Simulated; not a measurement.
# NiSi: a changed input and its effect

System: NiSi (Pmmn, 4 atoms in the cell).
Method of the first run: DFT r2SCAN, scalar-relativistic, plane waves, PAW, no spin polarisation.

The structure derives from a Materials Project entry. Text and figures count atoms from 1; the logs count them from 0 in places.

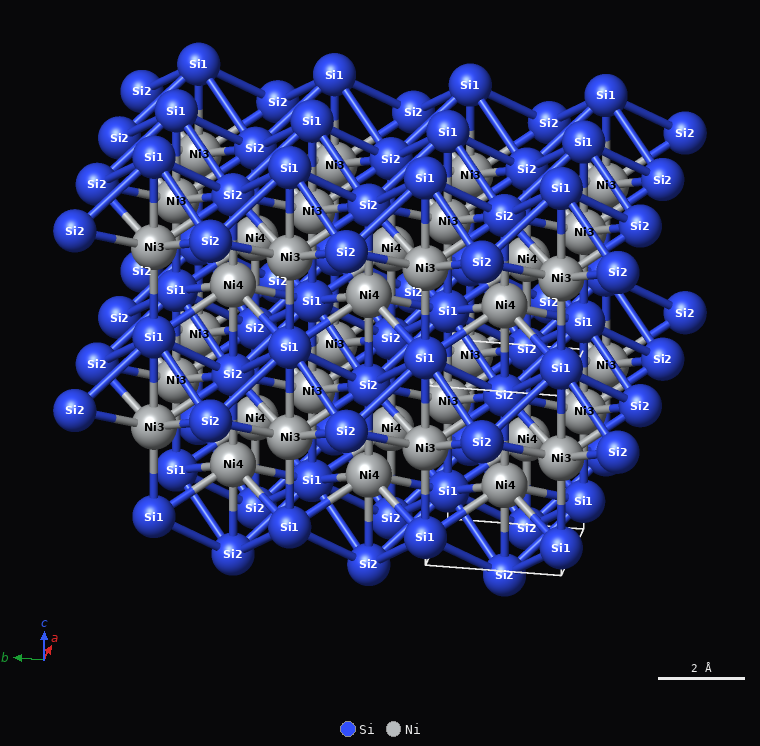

Figure 1. The input geometry (ball-and-stick view of the cell of the calculation, repeated 2 × 3 × 2, seen at an oblique angle; bonded neighbours outside the cell are drawn too; atoms are numbered from 1 in the order of the input).

**Input file, the first run**
```yaml
crystal:
  lattice:
    - [2.7879298336, 0.0, 0.0]
    - [0.0, 3.2484523662, 0.0]
    - [0.0, 0.0, 4.6032108123]
  atoms:
    - { symbol: Si, position: [0.0, 0.0, 0.1547529409] }
    - { symbol: Si, position: [0.5, 0.5, 0.8452470591] }
    - { symbol: Ni, position: [0.0, 0.0, 0.6544443793] }
    - { symbol: Ni, position: [0.5, 0.5, 0.3455556207] }
basis:
  ecutwfc: 500
kpoints:
  mp_grid: { grid: [16, 14, 10] }
  band_path:
    path:
      - [[0.0, 0.0, 0.0], [0.5, 0.0, 0.0], [0.5, 0.5, 0.0], [0.0, 0.5, 0.0], [0.0, 0.0, 0.0], [0.0, 0.0, 0.5], [0.5, 0.0, 0.5], [0.5, 0.5, 0.5], [0.0, 0.5, 0.5], [0.0, 0.0, 0.5]]
      - [[0.5, 0.0, 0.0], [0.5, 0.0, 0.5]]
      - [[0.0, 0.5, 0.0], [0.0, 0.5, 0.5]]
      - [[0.5, 0.5, 0.0], [0.5, 0.5, 0.5]]
    npoints: 12
hamiltonian:
  xc: r2scan
scf:
  occupations: { method: fermi_dirac, width: 0.1 }
  n_extra_bands: 6
output:
  forces: true
  stress: true
  eigenvalues: true
```

Command:
```bash
dft run input.yaml --threads 2 --pin off --max-ram 5120MiB --backend cpu --events-out ev --progress --plain --runs-dir out
```

Hardware: 2 threads of Intel Xeon (Granite Rapids), 64 GiB of memory available, shared host.

**Output, shortened to warnings, some set-up lines, iterations and results (the first run)**
```
Basis set: ecut = 500 eV, 1057 PW (Γ), exchange–correlation on 96×96×144 points (64 copies of the dense FFT grid, shifted against one another)
Symmetry: 8 space group operations
k-points: 432 of 2240
Initial density: superposition of atomic densities (neutral atoms: chi_scale 0, normalization atom), corrected by the library's trained network
[...]
SCF iter   1: F=—  HF=-12970.097928 eV  |F-HF|=—  |Δ(HF+E_count)|=         —  Δρ=3.41e-2  dr2=4.30e-1  dr2_τ=1.43e-1  ethr=1.77e-3  ⟨swp⟩=5.4  Hψ=51883  notcnv=0
SCF iter   2: F=—  HF=-12970.235161 eV  |F-HF|=—  |Δ(HF+E_count)|=   1.37e-1  Δρ=2.37e-2  dr2=1.09e-1  dr2_τ=2.40e-3  ethr=9.77e-4  ⟨swp⟩=3.0  Hψ=24143  notcnv=0  defer=206
SCF iter   3: F=—  HF=-12970.210189 eV  |F-HF|=—  |Δ(HF+E_count)|=   2.50e-2  Δρ=8.26e-3  dr2=3.18e-2  dr2_τ=6.75e-5  ethr=2.49e-4  ⟨swp⟩=2.3  Hψ=20670  notcnv=0  defer=206
SCF iter   4: F=—  HF=-12970.205313 eV  |F-HF|=—  |Δ(HF+E_count)|=   4.88e-3  Δρ=2.51e-3  dr2=1.80e-3  dr2_τ=1.77e-5  ethr=7.23e-5  ⟨swp⟩=1.2  Hψ=14420  notcnv=0  defer=194
SCF iter   5: F=—  HF=-12970.205386 eV  |F-HF|=—  |Δ(HF+E_count)|=   7.29e-5  Δρ=1.52e-3  dr2=5.55e-4  dr2_τ=7.26e-6  ethr=4.10e-6  ⟨swp⟩=2.0  Hψ=18868  notcnv=0  defer=194
SCF iter   6: F=—  HF=-12970.205316 eV  |F-HF|=—  |Δ(HF+E_count)|=   7.03e-5  Δρ=4.80e-4  dr2=6.52e-5  dr2_τ=4.12e-7  ethr=1.26e-6  ⟨swp⟩=2.0  Hψ=16810  notcnv=0  defer=194
SCF iter   7: F=—  HF=-12970.205315 eV  |F-HF|=—  |Δ(HF+E_count)|=   1.14e-6  Δρ=1.39e-4  dr2=4.34e-6  dr2_τ=4.17e-8  ethr=1.48e-7  ⟨swp⟩=1.3  Hψ=12875  notcnv=0  defer=194
SCF iter   8: F=—  HF=-12970.205315 eV  |F-HF|=—  |Δ(HF+E_count)|=   5.01e-8  Δρ=1.35e-5  dr2=1.14e-7  dr2_τ=1.41e-9  ethr=9.86e-9  ⟨swp⟩=2.4  Hψ=19398  notcnv=0  defer=194
SCF iter   9: F=-12970.205315 eV  HF=-12970.205315 eV  |F-HF|=5.97e-9  |Δ(HF+E_count)|=   6.44e-9  Δρ=7.65e-6  dr2=2.10e-8  dr2_τ=1.98e-10  ethr=2.27e-10  ⟨swp⟩=6.3  Hψ=47833 …
SCF 1 converged in 9 iterations: F = -12970.205315 eV  dr2 = 2.10e-8
NSCF: frozen V_eff on 148 k-points
SCF converged after 9 iterations
Free energy (F): -12970.205315 eV
Harris-Foulkes:  -12970.205315 eV  (|F-HF|=5.97e-9)
Internal energy: -12970.176672 eV  (E = F + TS)
E sigma→0 (E₀):  -12970.190993 eV
Entropy (-TS):   -0.028643 eV (-7.161 meV/atom)
Fermi energy:    17.904883 eV
--- Per-component energies (eV) ---
  E_band       = -580.627007
  E_kinetic    = 666.481927
  E_local      = -8698.894648  (includes V_loc(G=0)·N_el)
  E_nonlocal   = 1328.679470
  E_hartree    = 3788.762253
  E_xc         = -269.321762
  E_vxc        = -347.728002  (∫ρ·V_xc dr)
  E_paw        = -4329.076347  (= ΣΔE_a)
  E_vpaw       = -1129.459557  (= ΣTr[D̂ρ^β])
  E_aug_tail   = 0.000489  (compensation charges beyond the density's cutoff)
  E_vtau       = 22.771518  (kinetic-family band-sum trace: ∫τ·v_τ [+ j·A + Jᵃ·Aᵃ] dr)
  E_ewald      = -5456.055051
  E_core_change = -0.753003  (= ΣΔE_core)
  E_smearing   = -0.028643  (= −TS)
  E_closure    = -0.000000  (closes the sum)
  Σ components = -12970.205315   (vs F -12970.205315, Δ=0.00e0)
--- Forces (eV/Å), atoms counted from 1 ---
  atom   1  Si     0.00000000     0.00000000     0.00033052
  atom   2  Si    -0.00000000     0.00000000    -0.00033052
  atom   3  Ni     0.00000000     0.00000000    -0.00040370
  atom   4  Ni    -0.00000000     0.00000000     0.00040370
  max |Σ_I F_I| component: 0.00e0 eV/Å
--- Stress (GPa, compression-positive) ---
       17.697561       0.000000       0.000000
        0.000000      17.698878       0.000000
        0.000000       0.000000      17.709261
  P = ⅓ Tr σ = 17.7019 GPa (177.019 kbar)
```

For the second run the input was changed thus:
```diff
-    - [2.7879298336, 0.0, 0.0]
-    - [0.0, 3.2484523662, 0.0]
-    - [0.0, 0.0, 4.6032108123]
+    - [2.6408937599, 0.0, 0.0]
+    - [0.0, 3.2114778139, 0.0]
+    - [0.0, 0.0, 4.518461081]
-    - { symbol: Si, position: [0.0, 0.0, 0.1547529409] }
-    - { symbol: Si, position: [0.5, 0.5, 0.8452470591] }
-    - { symbol: Ni, position: [0.0, 0.0, 0.6544443793] }
-    - { symbol: Ni, position: [0.5, 0.5, 0.3455556207] }
+    - { symbol: Si, position: [0.0, 0.0, 0.1528414113] }
+    - { symbol: Si, position: [0.5, 0.5, 0.8471585887] }
+    - { symbol: Ni, position: [0.0, 0.0, 0.6520195649] }
+    - { symbol: Ni, position: [0.5, 0.5, 0.3479804351] }
```

What does this change do to the results?

With the same functional and potentials, the second run lies 156.7 meV per atom higher. The pressure goes from 17.70 to 43.99 GPa. The volume per atom goes from 10.42 to 9.58 Å³. The number of SCF iterations is the same. The plane waves at Γ go from 1057 to 963.

**Output, shortened to warnings, some set-up lines, iterations and results (the second run)**
```
Basis set: ecut = 500 eV, 963 PW (Γ), exchange–correlation on 80×96×144 points (64 copies of the dense FFT grid, shifted against one another)
Symmetry: 8 space group operations
k-points: 432 of 2240
Initial density: superposition of atomic densities (neutral atoms: chi_scale 0, normalization atom), corrected by the library's trained network
[...]
SCF iter   1: F=—  HF=-12969.462339 eV  |F-HF|=—  |Δ(HF+E_count)|=         —  Δρ=3.60e-2  dr2=4.37e-1  dr2_τ=1.78e-1  ethr=1.77e-3  ⟨swp⟩=5.7  Hψ=53014  notcnv=0  defer=2
SCF iter   2: F=—  HF=-12969.605134 eV  |F-HF|=—  |Δ(HF+E_count)|=   1.43e-1  Δρ=2.18e-2  dr2=8.05e-2  dr2_τ=2.52e-3  ethr=9.92e-4  ⟨swp⟩=3.2  Hψ=25116  notcnv=0  defer=244
SCF iter   3: F=—  HF=-12969.583549 eV  |F-HF|=—  |Δ(HF+E_count)|=   2.16e-2  Δρ=8.63e-3  dr2=3.21e-2  dr2_τ=6.88e-5  ethr=1.83e-4  ⟨swp⟩=2.7  Hψ=22888  notcnv=0  defer=244
SCF iter   4: F=—  HF=-12969.578514 eV  |F-HF|=—  |Δ(HF+E_count)|=   5.04e-3  Δρ=2.65e-3  dr2=2.00e-3  dr2_τ=1.95e-5  ethr=7.30e-5  ⟨swp⟩=1.2  Hψ=13743  notcnv=0  defer=240
SCF iter   5: F=—  HF=-12969.578593 eV  |F-HF|=—  |Δ(HF+E_count)|=   7.92e-5  Δρ=1.20e-3  dr2=3.49e-4  dr2_τ=6.61e-6  ethr=4.54e-6  ⟨swp⟩=2.0  Hψ=18430  notcnv=0  defer=237
SCF iter   6: F=—  HF=-12969.578547 eV  |F-HF|=—  |Δ(HF+E_count)|=   4.61e-5  Δρ=5.88e-4  dr2=8.32e-5  dr2_τ=4.64e-7  ethr=7.93e-7  ⟨swp⟩=2.0  Hψ=17818  notcnv=0  defer=237
SCF iter   7: F=—  HF=-12969.578546 eV  |F-HF|=—  |Δ(HF+E_count)|=   1.12e-6  Δρ=1.52e-4  dr2=4.37e-6  dr2_τ=5.54e-8  ethr=1.89e-7  ⟨swp⟩=1.1  Hψ=12174  notcnv=0  defer=237
SCF iter   8: F=—  HF=-12969.578546 eV  |F-HF|=—  |Δ(HF+E_count)|=   5.98e-8  Δρ=2.08e-5  dr2=1.71e-7  dr2_τ=2.36e-9  ethr=9.93e-9  ⟨swp⟩=2.4  Hψ=19973  notcnv=0  defer=237
SCF iter   9: F=-12969.578546 eV  HF=-12969.578546 eV  |F-HF|=9.96e-9  |Δ(HF+E_count)|=  5.71e-10  Δρ=1.14e-5  dr2=3.29e-8  dr2_τ=3.11e-10  ethr=2.27e-10  ⟨swp⟩=7.3  Hψ=52520 …
SCF 1 converged in 9 iterations: F = -12969.578546 eV  dr2 = 3.29e-8
NSCF: frozen V_eff on 148 k-points
SCF converged after 9 iterations
Free energy (F): -12969.578546 eV
Harris-Foulkes:  -12969.578546 eV  (|F-HF|=9.96e-9)
Internal energy: -12969.556061 eV  (E = F + TS)
E sigma→0 (E₀):  -12969.567303 eV
Entropy (-TS):   -0.022484 eV (-5.621 meV/atom)
Fermi energy:    19.808574 eV
--- Per-component energies (eV) ---
  E_band       = -512.170225
  E_kinetic    = 675.531666
  E_local      = -8505.982186  (includes V_loc(G=0)·N_el)
  E_nonlocal   = 1329.231064
  E_hartree    = 3723.557684
  E_xc         = -273.105716
  E_vxc        = -353.330894  (∫ρ·V_xc dr)
  E_paw        = -4328.556638  (= ΣΔE_a)
  E_vpaw       = -1127.900326  (= ΣTr[D̂ρ^β])
  E_aug_tail   = 0.000470  (compensation charges beyond the density's cutoff)
  E_vtau       = 23.173575  (kinetic-family band-sum trace: ∫τ·v_τ [+ j·A + Jᵃ·Aᵃ] dr)
  E_ewald      = -5589.479402
  E_core_change = -0.753003  (= ΣΔE_core)
  E_smearing   = -0.022484  (= −TS)
  E_closure    = 0.000000  (closes the sum)
  Σ components = -12969.578546   (vs F -12969.578546, Δ=0.00e0)
--- Forces (eV/Å), atoms counted from 1 ---
  atom   1  Si     0.00000000     0.00000000     0.00036134
  atom   2  Si     0.00000000     0.00000000    -0.00036134
  atom   3  Ni     0.00000000     0.00000000    -0.00094639
  atom   4  Ni     0.00000000     0.00000000     0.00094639
  max |Σ_I F_I| component: 0.00e0 eV/Å
--- Stress (GPa, compression-positive) ---
       43.981542       0.000000       0.000000
        0.000000      43.999269       0.000000
        0.000000       0.000000      44.003030
  P = ⅓ Tr σ = 43.9946 GPa (439.946 kbar)
```

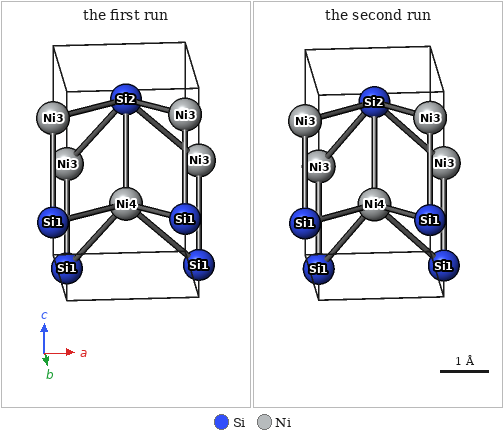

Figure 2. The two input geometries at one scale (ball-and-stick view of the cell of the calculation, seen at an oblique angle). The largest moves relative to the cell, 0.011 Å, are those of Ni3 and Ni4. By element the largest moves are Ni 0.011 Å, Si 0.009 Å. (The mean shift of all atoms is removed.) The volume changes by −8.1 %, with a 2.788 → 2.641 Å (−5.3 %), b 3.248 → 3.211 Å (−1.1 %), c 4.603 → 4.518 Å (−1.8 %). Among the contacts that change: Si1–Si2 2.571 → 2.496 Å, Si1–Ni4 2.314 → 2.258 Å, Si1–Ni3 2.300 → 2.256 Å.

**The two runs side by side**

| quantity | the first run | the second run |
| --- | --- | --- |
| outcome | converged | converged |
| free energy per atom (eV) | −3242.5513 | −3242.3946 |
| energy per atom, smearing taken to zero (eV) | −3242.5477 | −3242.3918 |
| gap on the mesh (eV) | 0.00 | 0.00 |
| pressure (GPa) | 17.70 | 43.99 |
| volume per atom (Å³) | 10.42 | 9.58 |
| largest force (eV/Å) | 0.000 | 0.001 |
| SCF iterations | 9 | 9 |
| irreducible k-points | 432 | 432 |
| plane waves at Γ | 1057 | 963 |

For both runs: Results for this metal are sensitive to the k-point mesh. The run has no spin polarisation, so a magnetic state may lie lower. For the first run: The cell is under a pressure of 17.7 GPa at this level, so it is not at its equilibrium volume. For the second run: The cell is under a pressure of 44 GPa at this level, so it is not at its equilibrium volume.

Of two timed runs behind this (r2SCAN single point; inputs of 4 atoms), the shorter took 20 s of wall time and the longer 37 s, on 2 threads of Intel Xeon 6975P-C (Granite Rapids) or Intel Xeon Platinum 8259CL (Skylake/Cascade Lake). The machines were shared with other jobs. The program was a development build.
